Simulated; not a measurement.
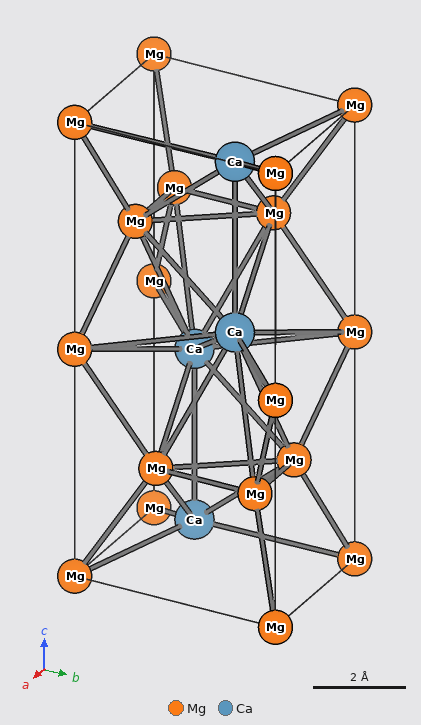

Shown here is a ball-and-stick view of the crystal, taken slightly off an axis. The lines enclose the simulation cell; boundary atoms appear with their images.

```xyz
12
Lattice="3.1409 5.4402 0.0000 -3.1409 5.4402 0.0000 0.0000 0.0000 10.1905" Properties=species:S:1:pos:R:3 pbc="T T T"
Mg    0.0000    0.0000    0.0000
Mg    0.0000    0.0000    5.0953
Mg    0.0000    9.0436    2.5476
Mg   -1.5502    4.5218    7.6429
Mg   -1.5502    6.3585    2.5476
Mg    0.0000    1.8367    7.6429
Mg    1.5502    6.3585    2.5476
Mg    1.5502    4.5218    7.6429
Ca   -0.0003    3.6270    0.6311
Ca   -0.0003    7.2534    5.7264
Ca   -0.0003    3.6270    4.4642
Ca    0.0000    7.2539    9.5594
```

All computed values are from the program, DFT, PAW plane waves, r2SCAN. Settings: plane-wave cutoff 500 eV, k-points on a 6×6×4 grid, Fermi-Dirac smearing of 0.1 eV, no spin polarisation.

Question: How charged are the atoms, by the Bader scheme?

Answer: Ca +1.26 e; Mg -1.16 to -0.45 e.

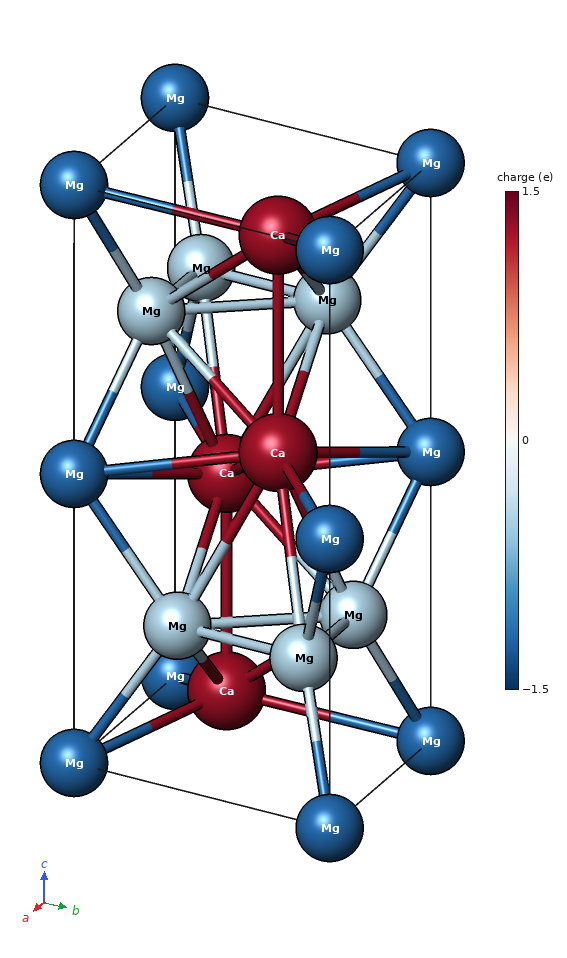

The atoms coloured by those charges.

The picture shows a structure as deposited in the Crystallography Open Database, scaled to 101.4 % of the listed volume; the geometry isn't optimised. An electronic-structure calculation with the program was run on it.

Run time: the run behind this (12 atoms in its input) took 5 min (wall time) on one thread (processor not recorded). Launch command: `dft run input.yaml --threads 1 --pin off --max-ram 2560MiB --backend cpu --events-out ev --progress --plain --runs-dir out`. The program was a development build.
